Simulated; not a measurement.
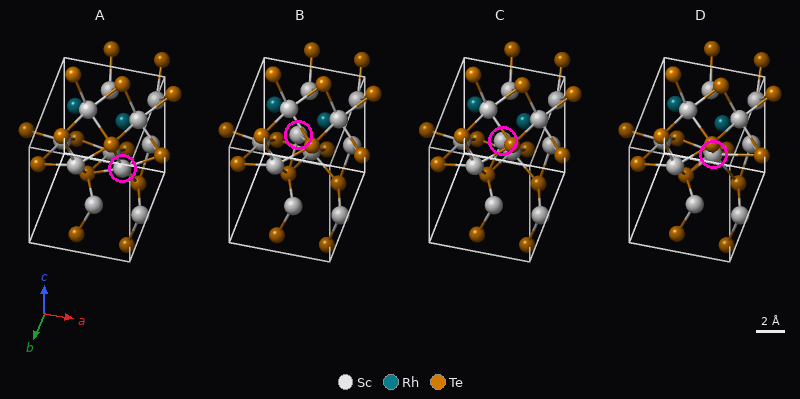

4 geometries from a converged minimum-energy path of a defect cell of composition Sc11Te4Rh2 with a Sc vacancy (17 atoms in the cell), shuffled. Style: ball-and-stick. Shown: the reduced simulation cell (origin moved), from a free direction. The moving atom is ringed, with any periodic copies. Lengths and directions refer to the drawn axes. Bonds to atoms that aren't drawn are left out.

All numbers below come from DFT, PAW plane waves, PBE. Run with plane-wave cutoff 420 eV; k-point mesh 2 × 2 × 2; cold smearing 0.15 eV; 5 movable images; climbing image; force threshold 0.05 eV/Å; iteration limit 40.

Q: Which frame is the top of the path?

A: D. In order along the path, whose images run from 0 to 6: A (image 1, +0.13 eV), D (image 3, +0.71 eV), C (image 5, −0.14 eV), B (image 6, −0.51 eV). It is a vacancy jump: a nearby atom moves into the empty site and leaves its own site empty. A Sc atom travels furthest, 3.42 Å from end to end, along [−2 0 3], on a path that bends up to 0.19 Å away from the straight line. At the highest image its nearest neighbour (Rh) is 2.77 Å away, against 3.04 Å at the start, and the surrounding atoms stand up to 0.42 Å off the mean of their end positions.

Limits of the set-up: the cell has an odd number of electrons but was run without spin polarisation; the k-point mesh may be coarse for a cell with partly filled bands; the periodic images lie only 7.7 Å apart, so the values are limited by the cell's size.

Run time: the run behind this (17 atoms in its input) needed 2.9 min of wall time on 4 threads of AMD EPYC 9R45 (Zen 5), with a peak memory of 3 GiB. Command: `dft run input.yaml --threads 4 --pin off --max-ram 8192MiB --backend cpu --events-out ev --progress --plain --runs-dir out`. The host was shared, and the program was a development build.
